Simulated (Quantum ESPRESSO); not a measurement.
Run report: SiO$_{2}$, single-point calculation (part 2 of 2)

Continued. System: SiO$_{2}$ (6 atoms in the cell). Method: Kohn-Sham DFT of a periodic cell, PBE, SSSP 1.3 efficiency PBE, no spin polarisation (Quantum ESPRESSO 7.5); cutoff 748.31 eV, 8×8×8 k-mesh, fermi-dirac of 0.05 eV. The structure derives from a Materials Project entry.

Geometry of the input (Å; fractional positions):
```
-2.4773  2.4773  3.6557
2.4773  -2.4773  3.6557
2.4773  2.4773  -3.6557
Si 0.7500  0.2500  0.5000
Si 0.0000  0.0000  0.0000
O  0.8750  0.0282  0.6532
O  0.7782  0.1250  0.1532
O  0.9718  0.6250  0.8468
O  0.3750  0.2218  0.3468
```

### What the program printed, continued
```
   -18.1506 -16.7617 -16.3659 -16.3303  -7.7484  -5.0600  -4.4708  -4.3533
    -1.7199  -1.5898  -1.3287  -0.8331  -0.6925  -0.0174   0.5279   0.6552
     8.0143  10.1855  10.6049  11.2265  11.7265  12.3495  12.8548  13.9395

          k =-0.4272-0.0000-0.2895 (  4176 PWs)   bands (ev):

   -17.9832 -16.9989 -16.3666 -16.3311  -7.4255  -5.2147  -4.4468  -4.2684
    -2.0491  -1.5232  -1.2791  -0.8385  -0.7063   0.0014   0.2981   0.6472
     9.0438   9.7712  10.5354  11.0413  11.6353  12.4581  12.5855  14.0437

          k =-0.3204 0.1068-0.2895 (  4172 PWs)   bands (ev):

   -17.9860 -16.9888 -16.3698 -16.3358  -7.4069  -5.2993  -4.3820  -4.2696
    -1.9934  -1.5616  -1.3439  -0.7920  -0.6382  -0.0898   0.3354   0.6371
     8.8413  10.1337  10.4266  11.0827  11.5872  12.4080  12.7248  13.9633

          k =-0.2136 0.2136-0.2895 (  4180 PWs)   bands (ev):

   -17.9888 -16.9785 -16.3740 -16.3397  -7.3877  -5.3750  -4.3080  -4.2895
    -1.9257  -1.6151  -1.4014  -0.6672  -0.6256  -0.2162   0.3967   0.6113
     8.7134  10.3300  10.5045  10.9786  11.6518  12.2712  12.9175  14.0112

          k = 0.2136 0.2136 0.1448 (  4176 PWs)   bands (ev):

   -18.1274 -16.7991 -16.3662 -16.3248  -7.7039  -5.2303  -4.4065  -4.2591
    -1.8147  -1.6298  -1.2211  -0.7913  -0.7658   0.0346   0.5589   0.6293
     8.1183  10.2926  10.5649  11.1602  11.7396  12.4822  12.7417  13.5357

          k = 0.3204 0.3204 0.1448 (  4175 PWs)   bands (ev):

   -17.8565 -17.1461 -16.3695 -16.3443  -7.1199  -5.7789  -4.1994  -4.1137
    -1.9152  -1.8692  -1.2064  -0.9952  -0.5058  -0.0332   0.4394   0.4972
     9.1487  10.4260  10.5407  11.0722  11.6277  12.4180  12.7358  13.0513

          k = 0.4272 0.4272 0.1448 (  4176 PWs)   bands (ev):

   -17.5160 -17.5160 -16.3622 -16.3622  -6.4434  -6.4434  -4.0811  -4.0811
    -1.9409  -1.9409  -1.1736  -1.1736  -0.2016  -0.2016   0.3996   0.3996
    10.0371  10.0371  10.7626  10.7626  12.0378  12.0378  12.7619  12.7619

          k = 0.0000 0.0000 0.1448 (  4185 PWs)   bands (ev):

   -18.3605 -16.4011 -16.3552 -16.3552  -8.2463  -4.6545  -4.6545  -4.5804
    -1.6666  -1.3776  -0.9334  -0.8586  -0.8586   0.0716   0.7290   0.7290
     7.0268   9.7282  11.3453  11.3453  11.5881  12.9547  12.9547  13.3287

          k = 0.3204 0.2136 0.2171 (  4177 PWs)   bands (ev):

   -17.9542 -17.0278 -16.3714 -16.3360  -7.3318  -5.5001  -4.2949  -4.2057
    -1.9531  -1.7418  -1.2681  -0.7411  -0.6036  -0.1174   0.3801   0.6042
     8.8744  10.3769  10.4355  11.0372  11.5264  12.4699  12.6797  13.6007

          k = 0.4272 0.3204 0.2171 (  4178 PWs)   bands (ev):

   -17.7015 -17.3218 -16.3703 -16.3520  -6.8124  -6.0429  -4.1491  -4.1168
    -2.0363  -1.8413  -1.2432  -0.8910  -0.3364  -0.1659   0.2640   0.4973
     9.7996  10.3309  10.4171  10.6881  11.8407  12.2490  12.6482  13.2472

          k = 0.0000-0.1068 0.2171 (  4165 PWs)   bands (ev):

   -18.2552 -16.5871 -16.3611 -16.3469  -7.9753  -4.8152  -4.5640  -4.4906
    -1.5881  -1.4181  -1.2982  -0.9106  -0.7925   0.0243   0.6322   0.6671
     7.5155   9.9116  10.9888  11.2722  11.9333  12.4182  13.0431  13.6950

          k = 0.4272 0.2136 0.2895 (  4184 PWs)   bands (ev):

   -17.8519 -17.1530 -16.3729 -16.3410  -7.1334  -5.6563  -4.2467  -4.1891
    -2.0691  -1.6995  -1.3078  -0.7011  -0.5067  -0.1908   0.2557   0.5995
     9.4903   9.9853  10.4805  10.8486  11.7635  12.3733  12.4706  13.8849

          k = 0.5340 0.3204 0.2895 (  4183 PWs)   bands (ev):

   -17.7766 -17.2379 -16.3730 -16.3471  -6.9626  -5.8704  -4.1782  -4.1602
    -2.0473  -1.7914  -1.2824  -0.7484  -0.3469  -0.2809   0.2682   0.5378
     9.5893  10.3407  10.4215  10.6837  11.7781  12.2259  12.7231  13.4877

          k =-0.0000-0.2136 0.2895 (  4163 PWs)   bands (ev):

   -18.0893 -16.8412 -16.3668 -16.3450  -7.5972  -5.0879  -4.4562  -4.3514
    -1.7780  -1.4785  -1.3995  -0.9629  -0.6862  -0.0454   0.4495   0.6293
     8.2711  10.2027  10.5415  11.2340  11.7687  12.3394  12.9344  14.1109

          k = 0.1068-0.1068 0.2895 (  4169 PWs)   bands (ev):

   -18.1270 -16.7781 -16.3697 -16.3519  -7.6625  -5.0492  -4.4218  -4.4161
    -1.5981  -1.5022  -1.4603  -0.9174  -0.7873  -0.0752   0.5408   0.6008
     8.0644  10.0741  10.8649  11.1339  12.1162  12.1675  13.0608  13.9145

          k =-0.8544-0.3204-0.2171 (  4164 PWs)   bands (ev):

   -17.9497 -17.0322 -16.3699 -16.3433  -7.3250  -5.3114  -4.4195  -4.2321
    -2.0352  -1.5117  -1.3248  -0.9522  -0.5707  -0.0503   0.2309   0.6233
     9.0781   9.9417  10.4528  11.1118  11.6360  12.4809  12.6762  14.0983

          k =-0.7476-0.2136-0.2171 (  4173 PWs)   bands (ev):

   -17.9532 -17.0166 -16.3750 -16.3536  -7.2868  -5.3785  -4.3385  -4.2648
    -1.9242  -1.5282  -1.4247  -0.8684  -0.6545  -0.1882   0.3649   0.5723
     8.8313  10.2905  10.4815  11.0280  11.8211  12.2677  13.0347  14.1860

          k = 0.0000 0.4272-0.1448 (  4166 PWs)   bands (ev):

   -17.9854 -16.9903 -16.3694 -16.3354  -7.4047  -5.2904  -4.4889  -4.1660
    -2.0412  -1.5846  -1.2362  -0.9081  -0.5344  -0.0083   0.2124   0.6384
     8.8679  10.0846  10.6955  10.9146  11.6125  12.4536  12.5927  13.5205

          k =-0.7476-0.3204-0.1448 (  4161 PWs)   bands (ev):

   -17.8503 -17.1479 -16.3753 -16.3514  -7.0985  -5.5851  -4.3391  -4.1431
    -2.0786  -1.6108  -1.3473  -0.8799  -0.4246  -0.1862   0.1648   0.5774
     9.5023   9.9576  10.5105  10.9365  11.7155  12.1988  12.8675  13.8745

          k =-0.6408-0.2136-0.1448 (  4183 PWs)   bands (ev):

   -17.7747 -17.2309 -16.3787 -16.3592  -6.9131  -5.7860  -4.2013  -4.1869
    -2.0444  -1.6883  -1.3782  -0.7985  -0.4769  -0.3108   0.2802   0.4979
     9.5832  10.3908  10.4217  10.6697  11.8619  11.9128  13.3366  13.8709

          k = 0.0000 0.3204-0.0724 (  4175 PWs)   bands (ev):

   -18.1503 -16.7702 -16.3643 -16.3212  -7.7584  -5.0849  -4.6053  -4.1934
    -1.9129  -1.4926  -1.1898  -0.9037  -0.6334   0.0670   0.4292   0.6807
     8.0537  10.3311  10.5356  11.3611  11.5186  12.2739  12.9683  13.1783

          k = 0.1068 0.4272-0.0724 (  4174 PWs)   bands (ev):

   -17.9531 -17.0263 -16.3720 -16.3408  -7.3159  -5.4630  -4.4175  -4.1032
    -2.0418  -1.6365  -1.2422  -0.9339  -0.4562  -0.0313   0.2106   0.6059
     8.8947  10.2848  10.7141  11.0814  11.5263  12.1444  12.6916  13.4535

          k =-0.6408-0.3204-0.0724 (  4177 PWs)   bands (ev):

   -17.6994 -17.3182 -16.3748 -16.3596  -6.7748  -5.9927  -4.1956  -4.0840
    -2.0583  -1.7909  -1.2996  -0.9755  -0.3079  -0.1846   0.2097   0.4783
     9.8262  10.3577  10.4862  10.7931  11.6008  11.8510  13.0980  13.6822

          k = 0.0000 0.2136 0.0000 (  4181 PWs)   bands (ev):

   -18.3008 -16.5496 -16.3571 -16.3050  -8.1141  -4.8885  -4.6927  -4.2970
    -1.8258  -1.2284  -1.1993  -0.8649  -0.7348   0.1202   0.6351   0.7382
     7.3501  10.0332  10.6511  11.4251  12.0658  12.1827  12.8574  13.6911

          k = 0.1068 0.3204 0.0000 (  4194 PWs)   bands (ev):

   -18.1270 -16.8007 -16.3654 -16.3245  -7.7023  -5.2154  -4.5127  -4.1635
    -1.9375  -1.4914  -1.1592  -0.9751  -0.6504   0.0934   0.4448   0.6610
     8.1393  10.3849  10.5207  11.2676  11.8585  12.0649  12.9034  13.1472

          k = 0.2136 0.4272 0.0000 (  4176 PWs)   bands (ev):

   -17.8556 -17.1443 -16.3708 -16.3484  -7.1047  -5.7549  -4.2550  -4.0630
    -2.0216  -1.7324  -1.2282  -1.0862  -0.4547   0.0046   0.3206   0.5300
     9.1591  10.4720  10.5656  11.3503  11.5762  11.7991  12.7034  13.5016

          k =-0.5340-0.3204 0.0000 (  4190 PWs)   bands (ev):

   -17.5144 -17.5144 -16.3657 -16.3657  -6.4195  -6.4195  -4.0797  -4.0797
    -1.9407  -1.9407  -1.2151  -1.2151  -0.1950  -0.1950   0.3799   0.3799
    10.0611  10.0611  10.9052  10.9052  11.6047  11.6047  13.1423  13.1423

          k = 0.4272 0.4272 0.2895 (  4172 PWs)   bands (ev):

   -17.5158 -17.5158 -16.3626 -16.3626  -6.4332  -6.4332  -4.1134  -4.1134
    -1.9677  -1.9677  -1.0551  -1.0551  -0.2206  -0.2206   0.3459   0.3459
    10.2885  10.2885  10.3753  10.3753  12.1267  12.1267  12.7834  12.7834

          k = 0.0000 0.0000 0.2895 (  4148 PWs)   bands (ev):

   -18.1749 -16.6949 -16.3671 -16.3671  -7.7577  -4.9409  -4.4648  -4.4648
    -1.5200  -1.4291  -1.2931  -1.0025  -1.0025  -0.0528   0.6010   0.6010
     7.8322   9.9396  11.1898  11.1898  11.7948  12.9258  13.2398  13.2398

          k =-0.0000-0.1068 0.3619 (  4154 PWs)   bands (ev):

   -18.0216 -16.9154 -16.3732 -16.3686  -7.3971  -5.2416  -4.3590  -4.3252
    -1.6618  -1.5415  -1.3222  -1.0621  -0.9149  -0.1611   0.4890   0.5578
     8.4401  10.0930  10.9121  11.1410  12.0691  12.4422  13.2171  13.8000

          k =-0.8544-0.2136-0.1448 (  4161 PWs)   bands (ev):

   -17.8517 -17.1368 -16.3775 -16.3652  -7.0514  -5.5631  -4.3204  -4.1796
    -1.9746  -1.5368  -1.4015  -0.9435  -0.6777  -0.2239   0.2672   0.5536
     9.2025  10.2818  10.3791  11.0696  11.8794  12.5006  12.9518  14.2469

          k =-0.7476-0.1068-0.1448 (  4153 PWs)   bands (ev):

   -17.8536 -17.1291 -16.3795 -16.3717  -7.0235  -5.5871  -4.2433  -4.2345
    -1.8241  -1.6780  -1.2750  -0.9789  -0.8729  -0.2903   0.4358   0.4804
     9.0455  10.1777  10.8269  10.9519  12.1851  12.2468  13.3586  13.9173

          k = 0.0000 0.5340-0.0724 (  4154 PWs)   bands (ev):

   -17.8293 -17.1693 -16.3784 -16.3553  -7.0348  -5.6193  -4.3834  -4.0889
    -2.1002  -1.5699  -1.3991  -0.8561  -0.3734  -0.1274  -0.0276   0.5762
     9.5060  10.0539  10.5502  10.9509  11.7075  12.3166  12.7391  13.8121

          k =-0.7476-0.2136-0.0724 (  4164 PWs)   bands (ev):

   -17.6972 -17.3126 -16.3808 -16.3700  -6.7208  -5.9123  -4.2345  -4.1209
    -2.0130  -1.7297  -1.3024  -0.9252  -0.5598  -0.3317   0.2500   0.4791
     9.7506  10.2971  10.3508  10.8518  11.8696  12.2023  13.2842  14.0445

          k = 0.0000 0.4272 0.0000 (  4171 PWs)   bands (ev):

   -17.9876 -16.9815 -16.3730 -16.3390  -7.3832  -5.3623  -4.5051  -4.0944
    -2.0507  -1.5749  -1.2767  -0.8921  -0.3888  -0.0499   0.1342   0.6247
     8.7562  10.2637  10.8442  11.0604  11.6586  11.9115  12.7504  13.4340

          k = 0.1068 0.5340 0.0000 (  4157 PWs)   bands (ev):

   -17.7734 -17.2329 -16.3785 -16.3587  -6.9086  -5.7889  -4.3143  -4.0660
    -2.0890  -1.6979  -1.3163  -0.9081  -0.2685  -0.2472   0.0632   0.5282
     9.5979  10.2428  10.6167  10.8546  11.6409  12.0319  12.9154  13.8327

          k =-0.6408-0.2136 0.0000 (  4162 PWs)   bands (ev):

   -17.5104 -17.5104 -16.3741 -16.3741  -6.3474  -6.3474  -4.1327  -4.1327
    -1.9452  -1.9452  -1.1213  -1.1213  -0.3269  -0.3269   0.3288   0.3288
    10.3455  10.3455  10.4038  10.4038  11.7779  11.7779  13.6514  13.6515

          k =-0.0000-0.0000 0.4343 (  4156 PWs)   bands (ev):

   -17.8815 -17.0903 -16.3790 -16.3790  -7.0600  -5.5290  -4.2469  -4.2469
    -1.6581  -1.5897  -1.1995  -1.1995  -1.0836  -0.3160   0.5017   0.5017
     8.8557  10.0504  11.1011  11.1011  12.1434  12.7642  13.4630  13.4630

          k =-0.8544-0.1068-0.0724 (  4164 PWs)   bands (ev):

   -17.6979 -17.3060 -16.3828 -16.3793  -6.6753  -5.8973  -4.1995  -4.1520
    -1.8402  -1.6548  -1.3455  -1.0542  -0.8422  -0.4538   0.4057   0.4908
     9.4234  10.0343  10.8466  11.0584  12.2357  12.5507  13.3295  13.8794

          k = 0.0000 0.6408-0.0000 (  4165 PWs)   bands (ev):

   -17.6513 -17.3610 -16.3839 -16.3713  -6.6232  -5.9798  -4.2582  -4.0863
    -2.0408  -1.5697  -1.4886  -0.7575  -0.6978  -0.3763   0.1910   0.5179
     9.9280  10.1294  10.2823  10.9720  11.9081  12.5418  13.0031  14.1400

          k =-0.7476-0.1068-0.0000 (  4174 PWs)   bands (ev):

   -17.5073 -17.5073 -16.3813 -16.3813  -6.2920  -6.2920  -4.1498  -4.1498
    -1.8358  -1.8358  -1.1680  -1.1680  -0.5839  -0.5839   0.4144   0.4144
     9.8860   9.8860  10.8335  10.8335  12.2511  12.2511  13.6941  13.6942

          k =-0.8544-0.8544-0.5790 (  4144 PWs)   bands (ev):

   -17.5062 -17.5062 -16.3838 -16.3838  -6.2747  -6.2747  -4.1451  -4.1451
    -1.7069  -1.7069  -1.2998  -1.2998  -0.6848  -0.6848   0.4687   0.4687
     9.7169   9.7169  11.0757  11.0757  12.5250  12.5250  13.5519  13.5519

     the Fermi energy is     2.1203 ev

!    total energy              =    -190.15523370 Ry
     estimated scf accuracy    <          7.2E-10 Ry
     smearing contrib. (-TS)   =      -0.00000000 Ry
     internal energy E=F+TS    =    -190.15523370 Ry

     The total energy is F=E-TS. E is the sum of the following terms:
     one-electron contribution =     -96.04166061 Ry
     hartree contribution      =      63.71584144 Ry
     xc contribution           =     -42.96458180 Ry
     ewald contribution        =     -76.88010274 Ry
     one-center paw contrib.   =     -37.98472999 Ry

     convergence has been achieved in  10 iterations

     Forces acting on atoms (cartesian axes, Ry/au):

     atom    1 type  1   force =     0.00000000   -0.00000000    0.00000000
     atom    2 type  1   force =    -0.00000000    0.00000000    0.00000000
     atom    3 type  2   force =    -0.01166892   -0.00000000    0.00000000
     atom    4 type  2   force =    -0.00000000   -0.01166892   -0.00000000
     atom    5 type  2   force =     0.00000000    0.01166892    0.00000000
     atom    6 type  2   force =     0.01166892    0.00000000   -0.00000000

     Total force =     0.023338     Total SCF correction =     0.000009

     Computing stress (Cartesian axis) and pressure

          total   stress  (Ry/bohr**3)                   (kbar)     P=       48.23
   0.00033081   0.00000000  -0.00000000           48.66        0.00       -0.00
   0.00000000   0.00033081  -0.00000000            0.00       48.66       -0.00
  -0.00000000  -0.00000000   0.00032201           -0.00       -0.00       47.37

=------------------------------------------------------------------------------=
   JOB DONE.
=------------------------------------------------------------------------------=
```

### File pp_density.out
```
This program is part of the open-source Quantum ESPRESSO suite
     for quantum simulation of materials; please cite
         "P. Giannozzi et al., J. Phys.:Condens. Matter 21 395502 (2009);
         "P. Giannozzi et al., J. Phys.:Condens. Matter 29 465901 (2017);
         "P. Giannozzi et al., J. Chem. Phys. 152 154105 (2020);
          URL
     in publications or presentations arising from this work. More details at

     ./tmp/pwscf.save/
     file O.pbe-n-kjpaw_psl.0.1.UPF: wavefunction(s)  2P renormalized

     IMPORTANT: XC functional enforced from input :
     Exchange-correlation= PBE
                           (   1   4   3   4   0   0   0)
     Any further DFT definition will be discarded
     Please, verify this is what you really want

     G-vector sticks info
     --------------------
     sticks:   dense  smooth     PW     G-vecs:    dense   smooth      PW
     Sum        3199    1611    519                94339    33417    6195

     Using Slab Decomposition

     Calling punch_plot, plot_num =   0
     Writing data to file  density.dat
     Reading data from file  density.dat

     Writing data to be plotted to file density.cube
     Plot Type: 3D                     Output format: Gaussian cube

=------------------------------------------------------------------------------=
   JOB DONE.
=------------------------------------------------------------------------------=
```

### File pp_potential.out
```
This program is part of the open-source Quantum ESPRESSO suite
     for quantum simulation of materials; please cite
         "P. Giannozzi et al., J. Phys.:Condens. Matter 21 395502 (2009);
         "P. Giannozzi et al., J. Phys.:Condens. Matter 29 465901 (2017);
         "P. Giannozzi et al., J. Chem. Phys. 152 154105 (2020);
          URL
     in publications or presentations arising from this work. More details at

     ./tmp/pwscf.save/
     file O.pbe-n-kjpaw_psl.0.1.UPF: wavefunction(s)  2P renormalized

     IMPORTANT: XC functional enforced from input :
     Exchange-correlation= PBE
                           (   1   4   3   4   0   0   0)
     Any further DFT definition will be discarded
     Please, verify this is what you really want

     G-vector sticks info
     --------------------
     sticks:   dense  smooth     PW     G-vecs:    dense   smooth      PW
     Sum        3199    1611    519                94339    33417    6195

     Using Slab Decomposition

     Calling punch_plot, plot_num =  11
     Writing data to file  potential.dat
     Reading data from file  potential.dat

     Writing data to be plotted to file potential.cube
     Plot Type: 3D                     Output format: Gaussian cube

=------------------------------------------------------------------------------=
   JOB DONE.
=------------------------------------------------------------------------------=
```

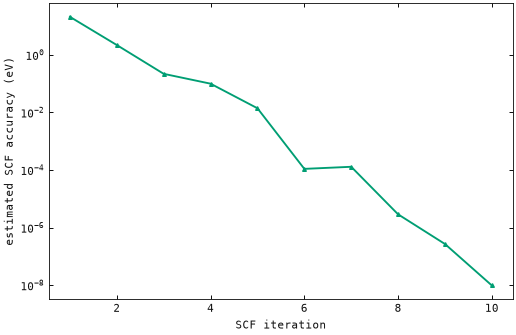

**Figure 1.** Convergence of the self-consistent field: estimated SCF accuracy against the iteration. The field takes 10 iterations in all.

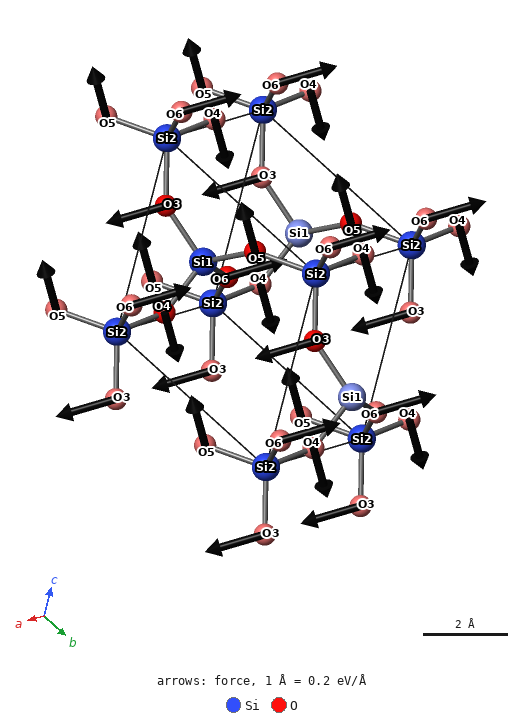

**Figure 2.** Forces on the atoms as black arrows (ball-and-stick view of the cell of the calculation, seen slightly off an axis; neighbours outside the cell are drawn fainter; atoms are numbered from 1 in the order of the input). The largest act on all 4 O atoms (0.30 eV/Å). The geometry is not a stationary point of this energy.

### Results in brief

```csv
quantity,value
outcome,converged
space group (tolerance 0.01 Å),I-42d (122)
electrons treated,32
free energy,−2587.1938 eV
Fermi energy,2.120 eV
gap on the k-point mesh,5.93 eV
pressure,4.82 GPa
largest force (length of the vector),0.300 eV/Å
wall time,79 s (CPU time 2.6 min)
peak memory,0.6 GiB
```

Hardware used: 2 MPI ranks of Arm Neoverse V1. The host was shared with other jobs.
